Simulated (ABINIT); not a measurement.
## Hubbard response calculation, with input and output: GdO

- system: GdO (2 atoms in the cell)
- method: Kohn-Sham DFT of a periodic cell, PW91, DFT+U, JTH PAW PBE v2.0, spin-polarised (ABINIT 10.8.3)

The structure derives from an entry of the Crystallography Open Database. The run did not end well.

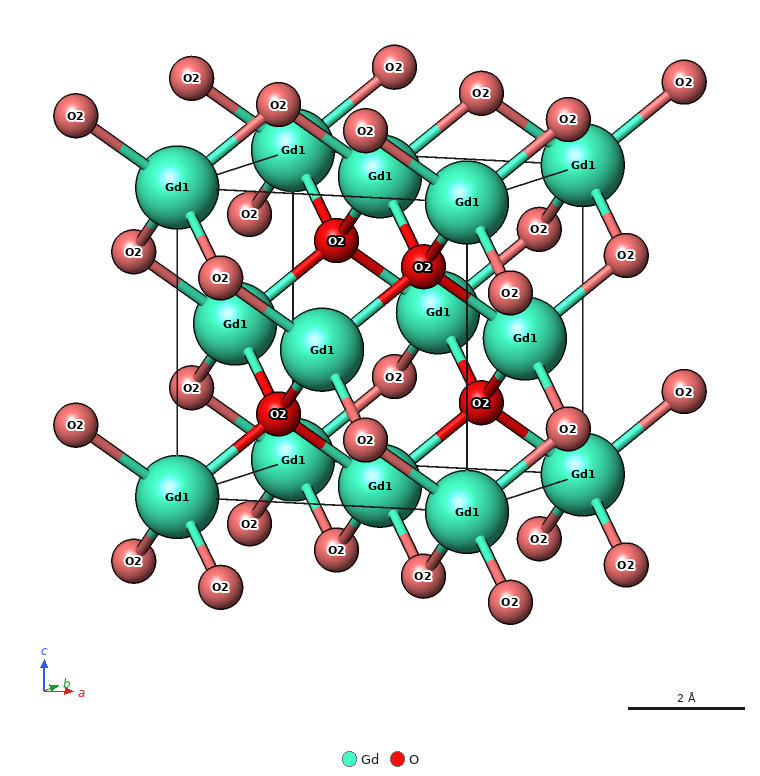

**Figure 1.** The input geometry (ball-and-stick view of the cell 4 times as large as that of the calculation, set on its symmetry axes, seen slightly off an axis; neighbours outside the cell are drawn fainter; atoms are numbered from 1 in the order of the input). An atom can appear more than once, as a periodic image. Near neighbours in the periodic cell (some may lie outside the picture): Gd has 4 O at 2.34 Å; O has 4 Gd at 2.34 Å.

Input:
```
# Pseudopotentials
pp_dirpath "./"
pseudos "Gd.GGA_PBE-JTH.xml, O.GGA_PBE-JTH.xml"

# Structure
structure "poscar:POSCAR"
natom 2

# Plane-wave basis
ecut 23.0
pawecutdg 45.0
pawxcdev 0

# k points
kptopt 2
ngkpt 4 4 4
nshiftk 1
shiftk 0.0 0.0 0.0

# Exchange and correlation
ixc -109134

# Bands and occupations
nband 21
occopt 3
tsmear 0.00183747

# Spin
nsppol 2
spinat
     0.0000000000     0.0000000000     7.0000000000
     0.0000000000     0.0000000000     0.0000000000
nsym 1

# DFT+U
usepawu 1
lpawu 3 -1
upawu 0.0 0.0 eV
jpawu 0.0 0.0 eV
dmatpuopt 3

# SCF cycle
nstep 120
tolvrs 1.0e-9

# Output
prteig 0
prtebands 0
prtden 0
```

File POSCAR:
```
GdO
1.0
    0.0000000000      2.7000000000      2.7000000000
    2.7000000000      0.0000000000      2.7000000000
    2.7000000000      2.7000000000      0.0000000000
Gd O
1 1
Direct
    0.0000000000      0.0000000000      0.0000000000  Gd
    0.7500000000      0.7500000000      0.7500000000  O
```

Launch command:
```bash
abinit gs.abi > log 2>&1
```

Log:
```
.Version 10.8.3 of ABINIT
 Symmetries : space group P1 (#  1); Bravais aP (primitive triclinic)
================================================================================
 Values of the parameters that define the memory need of the present run
     intxc =       0    ionmov =       0      iscf =      17    lmnmax =      32
     lnmax =       8     mgfft =      32  mpssoang =       4    mqgrid =    3001
     natom =       2  nloc_mem =       2    nspden =       2   nspinor =       1
    nsppol =       2      nsym =       1    n1xccc =       1    ntypat =       2
    occopt =       3   xclevel =       2
       mpw =        1424          nfft =       32768          nkpt =          36
 PAW method is used; the additional fine FFT grid is defined by:
   mgfftf=        45    nfftf =     91125
================================================================================
================================================================================

--------------------------------------------------------------------------------
------------- Echo of variables that govern the present computation ------------
--------------------------------------------------------------------------------
 -outvars: echo values of preprocessed input variables --------
            acell      1.0000000000E+00  1.0000000000E+00  1.0000000000E+00 Bohr
              amu      1.57250000E+02  1.59994000E+01
        dmatpuopt           3
             ecut      2.30000000E+01 Hartree
              ixc     -109134
           kptopt           2
         kptrlatt        4    0    0      0    4    0      0    0    4
          kptrlen      2.88627442E+01
            lpawu           3      -1
            natom           2
            nband          21
            ngfft          32      32      32
          ngfftdg          45      45      45
             nkpt          36
           nspden           2
           nsppol           2
            nstep         120
             nsym           1
           ntypat           2
           occopt           3
        pawecutdg      4.50000000E+01 Hartree
         pawxcdev           0
           prtden           0
        prtebands           0
           prteig           0
            rprim      0.0000000000E+00  5.1022605400E+00  5.1022605400E+00
                       5.1022605400E+00  0.0000000000E+00  5.1022605400E+00
                       5.1022605400E+00  5.1022605400E+00  0.0000000000E+00
          spgroup           1
           spinat      0.0000000000E+00  0.0000000000E+00  7.0000000000E+00
                       0.0000000000E+00  0.0000000000E+00  0.0000000000E+00
           tolvrs      1.00000000E-09
           tsmear      1.83747000E-03 Hartree
            typat      1  2
          usepawu           1
           useylm           1
           xangst      0.0000000000E+00  0.0000000000E+00  0.0000000000E+00
                       4.0500000000E+00  4.0500000000E+00  4.0500000000E+00
            xcart      0.0000000000E+00  0.0000000000E+00  0.0000000000E+00
                       7.6533908099E+00  7.6533908099E+00  7.6533908099E+00
             xred      0.0000000000E+00  0.0000000000E+00  0.0000000000E+00
                       7.5000000000E-01  7.5000000000E-01  7.5000000000E-01
            znucl       64.00000    8.00000

================================================================================

 chkinp: Checking input parameters for consistency.

================================================================================
== DATASET  1 ==================================================================

--- !DatasetInfo
iteration_state: {dtset: 1, }
dimensions: {natom: 2, nkpt: 36, mband: 21, nsppol: 2, nspinor: 1, nspden: 2, mpw: 1424, }
cutoff_energies: {ecut:  23.0, pawecutdg:  45.0, }
electrons: {nelect:   2.40000000E+01, charge:   0.00000000E+00, occopt:   3.00000000E+00, tsmear:   1.83747000E-03, }
meta: {optdriver: 0, ionmov: 0, optcell: 0, iscf: 17, paral_kgb: 0, }
...

 Real(R)+Recip(G) space primitive vectors, cartesian coordinates (Bohr,Bohr^-1):
 R(1)=  0.0000000  5.1022605  5.1022605  G(1)= -0.0979958  0.0979958  0.0979958
 R(2)=  5.1022605  0.0000000  5.1022605  G(2)=  0.0979958 -0.0979958  0.0979958
 R(3)=  5.1022605  5.1022605  0.0000000  G(3)=  0.0979958  0.0979958 -0.0979958
 Unit cell volume ucvol=  2.6565494E+02 bohr^3
 Angles (23,13,12)=  6.00000000E+01  6.00000000E+01  6.00000000E+01 degrees

 Coarse grid specifications (used for wave-functions):

 getcut: wavevector=  0.0000  0.0000  0.0000  ngfft=  32  32  32
         ecut(hartree)=     23.000   => boxcut(ratio)=   2.05420

 Fine grid specifications (used for densities):

 getcut: wavevector=  0.0000  0.0000  0.0000  ngfft=  45  45  45
         ecut(hartree)=     45.000   => boxcut(ratio)=   2.01931

--- Pseudopotential description ------------------------------------------------
- pspini: atom type   1  psp file is ./Gd.GGA_PBE-JTH.xml
 Pseudopotential format is: paw10
 basis_size (lnmax)=  8 (lmn_size= 32), orbitals=   0   0   1   1   2   2   3   3
 Spheres core radius: rc_sph= 2.51208759
 Shapefunction is SIN type: shapef(r)=[sin(pi*r/rshp)/(pi*r/rshp)]**2
 Radius for shape functions =  2.31972311
 Compensation charge density is not taken into account in XC energy/potential

- pspini: atom type   2  psp file is ./O.GGA_PBE-JTH.xml
 Pseudopotential format is: paw10
 basis_size (lnmax)=  4 (lmn_size=  8), orbitals=   0   0   1   1
 Spheres core radius: rc_sph= 1.41465230
 Shapefunction is SIN type: shapef(r)=[sin(pi*r/rshp)/(pi*r/rshp)]**2
 Radius for shape functions =  1.20231231
 Compensation charge density is not taken into account in XC energy/potential

   2.10471357E+03                                ecore*ucvol(ha*bohr**3)
--------------------------------------------------------------------------------

 ******************************************
 DFT+U Method used: FLL
 ******************************************

================================================================================

--- !BeginCycle
iteration_state: {dtset: 1, }
solver: {iscf: 17, nstep: 120, nline: 4, wfoptalg: 10, }
tolerances: {tolvrs: 1.00E-09, }
...

     iter   Etot(hartree)      deltaE(h)  residm     nres2   difmagsph maxmagsph
 ETOT  1  -145.98307078005    -1.460E+02 1.874E+01 3.005E+03 3.111E+00 3.111E+00
 ETOT  2  -153.07812274826    -7.095E+00 5.568E+00 5.880E+03 1.500E+00 1.611E+00
 ETOT  3  -129.48998604644     2.359E+01 3.820E+00 8.111E+02 5.582E+00 3.972E+00
 ETOT  4  -130.21891591510    -7.289E-01 1.213E+00 1.884E+03 3.928E+00 4.329E-02
 ETOT  5  -133.73751760784    -3.519E+00 1.492E+00 1.666E+03 1.688E-01 2.121E-01
 ETOT  6  -130.85274921289     2.885E+00 3.826E-01 1.392E+03 1.108E-01 3.229E-01
 ETOT  7  -132.87379606815    -2.021E+00 1.955E-01 1.689E+03 5.813E-02 2.648E-01
 ETOT  8  -140.74423515829    -7.870E+00 6.523E+01 2.993E+03 1.879E-01 7.687E-02
 ETOT  9  -133.93141135957     6.813E+00 7.333E-01 2.360E+03 7.483E-02 6.704E-03
 ETOT 10  -132.85815303406     1.073E+00 1.302E-01 2.141E+03 5.133E-03 1.571E-03
[... 100 further cycles ...]
 ETOT  111  -128.74726071618    -3.883E-05 4.663E-06 5.437E-04 3.649E-04 3.518E-01
 ETOT  112  -128.74702849411     2.322E-04 7.493E-04 2.937E-04 6.139E-03 3.456E-01
 ETOT  113  -128.74737551696    -3.470E-04 2.084E-03 4.666E-04 8.616E-03 3.542E-01
 ETOT  114  -128.74740406123    -2.854E-05 3.504E-05 4.332E-04 9.830E-04 3.552E-01
 ETOT  115  -128.74748598520    -8.192E-05 2.904E-04 1.424E-04 1.096E-03 3.563E-01
 ETOT  116  -128.74747599540     9.990E-06 6.163E-05 1.405E-04 6.352E-04 3.570E-01
 ETOT  117  -128.74757267687    -9.668E-05 3.605E-04 9.554E-05 1.916E-03 3.589E-01
 ETOT  118  -128.74758996624    -1.729E-05 1.472E-04 4.369E-05 1.977E-04 3.591E-01
 ETOT  119  -128.74766790912    -7.794E-05 2.260E-04 4.805E-05 1.163E-03 3.602E-01
 ETOT  120  -128.74767971499    -1.181E-05 4.920E-06 8.733E-05 5.046E-04 3.607E-01

 Cartesian components of stress tensor (hartree/bohr^3)
  sigma(1 1)=  4.74725522E-05  sigma(3 2)=  2.40338291E-06
  sigma(2 2)=  4.70415895E-05  sigma(3 1)= -1.65282877E-06
  sigma(3 3)=  4.59544712E-05  sigma(2 1)=  1.41465850E-08

 scprqt:  WARNING -
  nstep=  120 was not enough SCF cycles to converge;
  density residual=  8.733E-05 exceeds tolvrs=  1.000E-09

--- !ResultsGS
iteration_state: {dtset: 1, }
comment   : Summary of ground state results
lattice_vectors:
- [  0.0000000,   5.1022605,   5.1022605, ]
- [  5.1022605,   0.0000000,   5.1022605, ]
- [  5.1022605,   5.1022605,   0.0000000, ]
lattice_lengths: [   7.21569,    7.21569,    7.21569, ]
lattice_angles: [ 60.000,  60.000,  60.000, ] # degrees, (23, 13, 12)
lattice_volume:   2.6565494E+02
convergence: {deltae: -1.181E-05, res2:  8.733E-05, residm:  4.920E-06, diffor: null, }
etotal    :  -1.28747680E+02
entropy   :   0.00000000E+00
fermie    :   1.35041250E-01
cartesian_stress_tensor: # hartree/bohr^3
- [  4.74725522E-05,   1.41465850E-08,  -1.65282877E-06, ]
- [  1.41465850E-08,   4.70415895E-05,   2.40338291E-06, ]
- [ -1.65282877E-06,   2.40338291E-06,   4.59544712E-05, ]
pressure_GPa:  -1.3776E+00
xred      :
- [  0.0000E+00,   0.0000E+00,   0.0000E+00, Gd]
- [  7.5000E-01,   7.5000E-01,   7.5000E-01,  O]
cartesian_forces: # hartree/bohr
- [  5.62942442E-04,   5.14373953E-04,  -5.87000745E-04, ]
- [ -5.62942442E-04,  -5.14373953E-04,   5.87000745E-04, ]
force_length_stats: {min:   9.62317324E-04, max:   9.62317324E-04, mean:   9.62317324E-04, }
...

 Integrated electronic and magnetization densities in atomic spheres:
 ------------------------------------------------------------------------------------------------------------
 Radius=ratsph(iatom), smearing ratsm=  0.0000. Diff(up-dn)=approximate z local magnetic moment.
    Atom    Radius    up_density   dn_density  Total(up+dn)  Diff(up-dn)
    1 Gd   2.51209     7.978954     7.618210     15.597163     0.360744
    2  O   1.41465     2.260762     2.273765      4.534526    -0.013003
 ------------------------------------------------------------------------------------------------------------
  Sum:                10.239715     9.891974     20.131690     0.347741
 Total magnetization (from the atomic spheres):                0.347741
 Total magnetization (exact up - dn):                          0.033657

 ---------- DFT+U DATA ---------------------------------------------------

 ====== For Atom     1, occupations for correlated orbitals. lpawu =   3

 Atom   1. Occ. for lpawu and for spin  1 =   3.87881
 Atom   1. Occ. for lpawu and for spin  2 =   3.42229
 => On atom   1,  local Mag. for lpawu is       -0.456517

 == Occupation matrix for correlated orbitals:

 Occupation matrix for spin  1
     0.34093   -0.02941    0.17426   -0.16234   -0.02607   -0.01998    0.39187
    -0.02941    0.87861   -0.08879   -0.08054   -0.13450   -0.07997    0.01436
     0.17426   -0.08879    0.62703   -0.19485   -0.10789   -0.34432   -0.10616
    -0.16234   -0.08054   -0.19485    0.74522   -0.06851   -0.29118    0.10311
    -0.02607   -0.13450   -0.10789   -0.06851    0.07475    0.15850   -0.02057
    -0.01998   -0.07997   -0.34432   -0.29118    0.15850    0.47792    0.02884
     0.39187    0.01436   -0.10616    0.10311   -0.02057    0.02884    0.73434

 Occupation matrix for spin  2
     0.66765    0.00397   -0.13953    0.13818   -0.00675    0.02029   -0.39724
     0.00397    0.46219    0.04527    0.05748    0.06063    0.02397   -0.02815
    -0.13953    0.04527    0.35390    0.23545    0.09194    0.34020    0.09523
     0.13818    0.05748    0.23545    0.28134    0.07110    0.30260   -0.08090
    -0.00675    0.06063    0.09194    0.07110    0.92940   -0.14286   -0.01729
     0.02029    0.02397    0.34020    0.30260   -0.14286    0.46035   -0.00130
    -0.39724   -0.02815    0.09523   -0.08090   -0.01729   -0.00130    0.26745

================================================================================

 ----iterations are completed or convergence reached----

 Mean square residual over all n,k,spin=   46.688E-08; max=  49.198E-07
 reduced coordinates (array xred) for    2 atoms
       0.000000000000      0.000000000000      0.000000000000
       0.750000000000      0.750000000000      0.750000000000
 rms dE/dt=  3.1827E-03; max dE/dt=  5.5026E-03; dE/dt below (all hartree)
    1       0.000457162555      0.000004223036     -0.005490848763
    2      -0.000283959079     -0.000241280428      0.005502649102

 cartesian coordinates (angstrom) at end:
    1      0.00000000000000     0.00000000000000     0.00000000000000
    2      4.05000000000000     4.05000000000000     4.05000000000000

 cartesian forces (hartree/bohr) at end:
    1      0.00056294244215     0.00051437395306    -0.00058700074548
    2     -0.00056294244215    -0.00051437395306     0.00058700074548
 frms,max,avg= 5.5559417E-04 5.8700075E-04   1.952E-05 -2.068E-05  3.707E-06 h/b

 cartesian forces (eV/Angstrom) at end:
    1      0.02894766426494     0.02645017214013    -0.03018479196327
    2     -0.02894766426494    -0.02645017214013     0.03018479196327
 frms,max,avg= 2.8569801E-02 3.0184792E-02   1.004E-03 -1.063E-03  1.906E-04 e/A
 length scales=  1.000000000000  1.000000000000  1.000000000000 bohr
              =  0.529177210544  0.529177210544  0.529177210544 angstroms
 Fermi (or HOMO) energy (hartree) =   0.13504   Average Vxc (hartree)=  -0.36068
 Magnetization (Bohr magneton)=  3.36583588E-02
 Total spin up =  1.20168292E+01   Total spin down =  1.19831708E+01
 Eigenvalues (hartree) for nkpt=  36  k points, SPIN UP:
 kpt#   1, nband= 21, wtk=  0.01563, kpt=  0.0000  0.0000  0.0000 (reduced coord)
  -1.44387   -0.62887   -0.62736   -0.62334   -0.56685   -0.06072   -0.06040   -0.05939
   0.07152    0.07672    0.07852    0.08310    0.12608    0.15002    0.15810    0.15960
   0.27201    0.27287    0.34696    0.34787    0.35061
      occupation numbers for kpt#   1
   1.00000    1.00000    1.00000    1.00000    1.00000    1.00000    1.00000    1.00000
   1.00000    1.00000    1.00000    1.00000    0.99245    0.00029    0.00000    0.00000
   0.00000    0.00000    0.00000    0.00000    0.00000
 prteigrs : prtvol=0 or 1, do not print more k-points.

 Eigenvalues (hartree) for nkpt=  36  k points, SPIN DOWN:
 kpt#   1, nband= 21, wtk=  0.01563, kpt=  0.0000  0.0000  0.0000 (reduced coord)
  -1.43908   -0.62497   -0.62411   -0.62407   -0.56779   -0.06217   -0.06164   -0.06138
   0.05764    0.08432    0.08717    0.09245    0.15362    0.15711    0.15864    0.15998
   0.27069    0.27134    0.33687    0.33863    0.33952
      occupation numbers for kpt#   1
   1.00000    1.00000    1.00000    1.00000    1.00000    1.00000    1.00000    1.00000
   1.00000    1.00000    1.00000    1.00000    0.00004    0.00001    0.00000    0.00000
   0.00000    0.00000    0.00000    0.00000    0.00000
 prteigrs : prtvol=0 or 1, do not print more k-points.

--- !EnergyTerms
iteration_state     : {dtset: 1, }
comment             : Components of total free energy in Hartree
kinetic             :  1.92057250714514E+01
hartree             :  3.30823421412308E+01
xc                  : -8.74754719950747E+00
Ewald energy        : -8.93608088967041E+01
psp_core            :  7.92273464104259E+00
local_psp           : -7.78850790988766E+01
PAW spherical_terms : -1.29668188545654E+01
internal            : -1.28749452195929E+02
'-kT*entropy'       : -2.88417303259047E-04
total_energy        : -1.28749740613232E+02
total_energy_eV     : -3.50345892089653E+03
...

--- !EnergyTermsDC
iteration_state     : {dtset: 1, }
comment             : '"Double-counting" decomposition of free energy'
band_energy         : -7.36450370174557E+00
Ewald energy        : -8.93608088967041E+01
psp_core            :  7.92273464104259E+00
xc_dc               : -3.04558480048826E+01
PAW spherical_terms : -9.48896533540180E+00
internal            : -1.28747391297692E+02
'-kT*entropy'       : -2.88417303259047E-04
total_energy_dc     : -1.28747679714995E+02
total_energy_dc_eV  : -3.50340284099858E+03
...

--- !EnergyTermsWithPAWCore
iteration_state     : {dtset: 1, }
comment             : 'Components of total free energy, including PAW core contributions'
Total energy        : -1.13482029185015E+04
Total energy DC     : -1.13482008576033E+04
Total energy (eV)   : -3.08800332813113E+05
Total energy DC (eV): -3.08800276733215E+05
...

 Cartesian components of stress tensor (hartree/bohr^3)
  sigma(1 1)=  4.74725522E-05  sigma(3 2)=  2.40338291E-06
  sigma(2 2)=  4.70415895E-05  sigma(3 1)= -1.65282877E-06
  sigma(3 3)=  4.59544712E-05  sigma(2 1)=  1.41465850E-08

-Cartesian components of stress tensor (GPa)         [Pressure= -1.3776E+00 GPa]
- sigma(1 1)=  1.39669071E+00  sigma(3 2)=  7.07099664E-02
- sigma(2 2)=  1.38401135E+00  sigma(3 1)= -4.86279014E-02
- sigma(3 3)=  1.35202722E+00  sigma(2 1)=  4.16206900E-04

== END DATASET(S) ==============================================================
================================================================================

 -outvars: echo values of variables after computation  --------
            acell      1.0000000000E+00  1.0000000000E+00  1.0000000000E+00 Bohr
           etotal     -1.2874767971E+02
            fcart      5.6294244215E-04  5.1437395306E-04 -5.8700074548E-04
                      -5.6294244215E-04 -5.1437395306E-04  5.8700074548E-04
            rprim      0.0000000000E+00  5.1022605400E+00  5.1022605400E+00
                       5.1022605400E+00  0.0000000000E+00  5.1022605400E+00
                       5.1022605400E+00  5.1022605400E+00  0.0000000000E+00
           strten      4.7472552230E-05  4.7041589522E-05  4.5954471237E-05
                       2.4033829093E-06 -1.6528287743E-06  1.4146585006E-08
           xangst      0.0000000000E+00  0.0000000000E+00  0.0000000000E+00
                       4.0500000000E+00  4.0500000000E+00  4.0500000000E+00
             xred      0.0000000000E+00  0.0000000000E+00  0.0000000000E+00
                       7.5000000000E-01  7.5000000000E-01  7.5000000000E-01
 Calculation completed.
```

Outcome:

- outcome: not converged
- space group (tolerance 0.01 Å): F-43m (216)
- electrons treated: 24
- free energy: −3503.4028 eV
- Fermi energy: 3.675 eV
- gap on the k-point mesh: none (metallic)
- net moment of the cell: 0.03 μB
- pressure: −1.38 GPa
- largest force (length of the vector): 0.049 eV/Å
- hardware: 1 thread of Intel Xeon (Granite Rapids), 176 GiB of memory available, shared host
- wall time: 7.5 min
- peak memory: 0.2 GiB

Diagnosis:

The run did not converge. Its last values aren't those of a finished run. Notes on the run: was not enough SCF cycles.
